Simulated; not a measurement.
# GaP: what the fields show

Input

```
crystal:
  lattice:
    - [0.0, 2.72525, 2.72525]
    - [2.72525, 0.0, 2.72525]
    - [2.72525, 2.72525, 0.0]
  atoms:
    - { symbol: Ga, position: [0.0, 0.0, 0.0] }
    - { symbol: P, position: [0.75, 0.75, 0.75] }
hamiltonian:
  xc: r2scan
  pseudopotentials: { kind: paw }
  dispersion: rvv10
kpoints:
  mp_grid: { grid: [8, 8, 8] }
scf:
  occupations: { method: tetrahedron }
output:
  forces: true
  stress: true
  write_density: true
  write_potential: true
  elf: true
  volumetric_format: npy
```

Command:

```sh
dft run input.yaml --threads 1 --pin off --max-ram 2560MiB --backend cpu --events-out ev --progress --plain --runs-dir out
```

Below, planes, directions and counts refer to the conventional cell (a = 5.45 Å, b = 5.45 Å, c = 5.45 Å, α = 90.00°, β = 90.00°, γ = 90.00°).

Space group F-43m.

Theory: Kohn-Sham DFT of a periodic cell, r2SCAN with rVV10, built-in PAW.

Core electrons are frozen (PAW), and the valence fields are smoothed inside the atomic spheres.

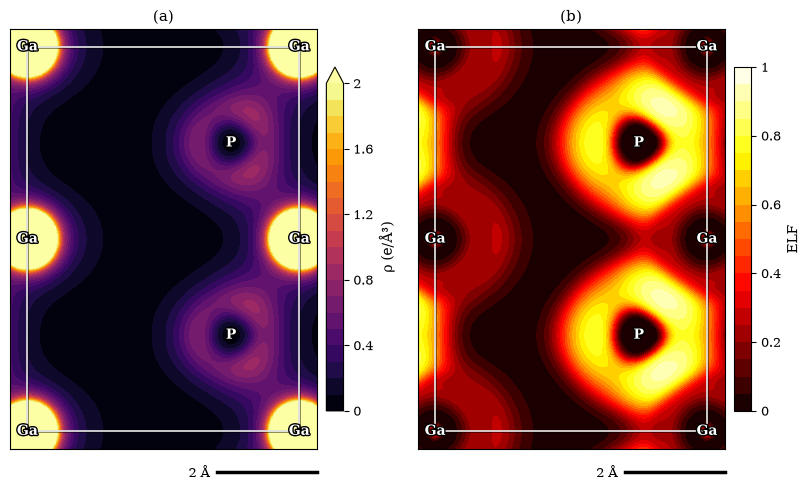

Figure 1. (a) valence electron density; (b) ELF on the (101) plane of the conventional cell.

Q: What do the fields say about this system?

A:
- Atoms in the plane: Ga and P.
- Ga–P (2.36 Å): ρ is about 0.56 e/Å³ halfway; the ELF peaks at about 0.90 in the valence shell of P, 0.9 Å from its nucleus, and is about 0.80 at the midpoint.
- Between the atoms the lowest density in this plane is 0.02 e/Å³.

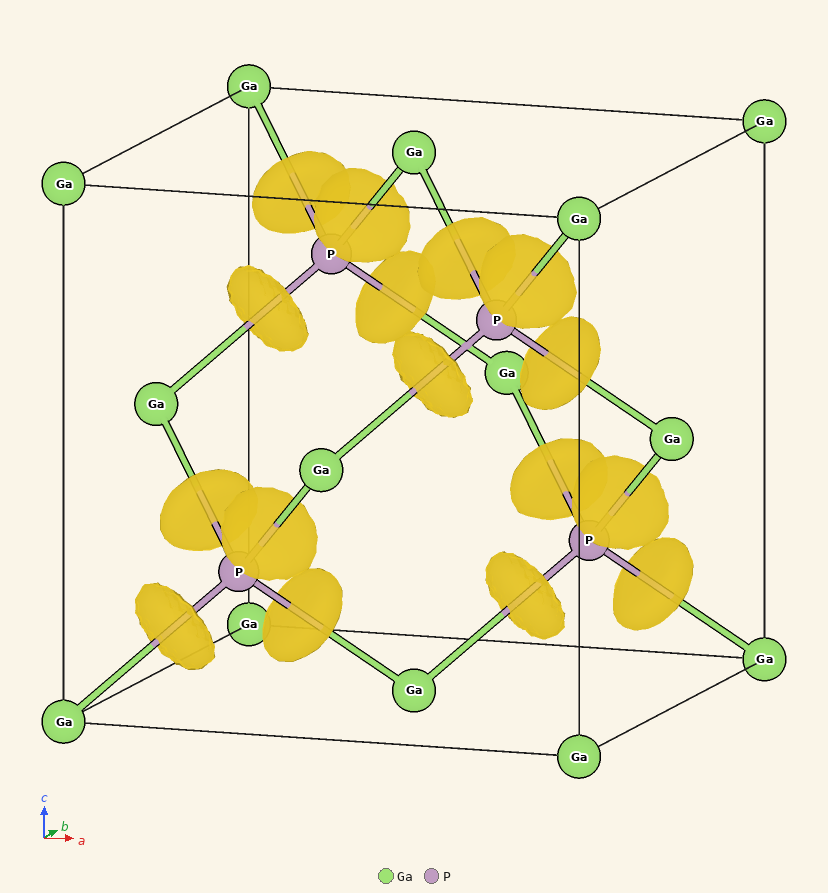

Figure 2. Isosurface of the electron localisation function at 0.85 (yellow), seen slightly off an axis. Only the valence region is drawn (cores and ρ < 0.01 e/Å³ removed). Sticks mark near contacts.

Q: Describe the localisation domains.

A: The ELF exceeds this value in 16 lobes of the valence shell of P pointing towards Ga (polar bonds), counted in one cell of 8 atoms. Any copies at cell faces, edges or corners count once.

Q: Does the calculation make it a metal, or give it a gap?

A: It is gapped, with a Kohn–Sham gap of 1.9 eV at the computed k-points, an upper bound to the gap of this method.

Time and hardware: the run behind this (2 atoms in its input) took 6.8 s (wall time) on one thread of Arm Neoverse V1, with a peak memory of 0.44 GiB. The host was shared, so the time is rough. The program was a development build.
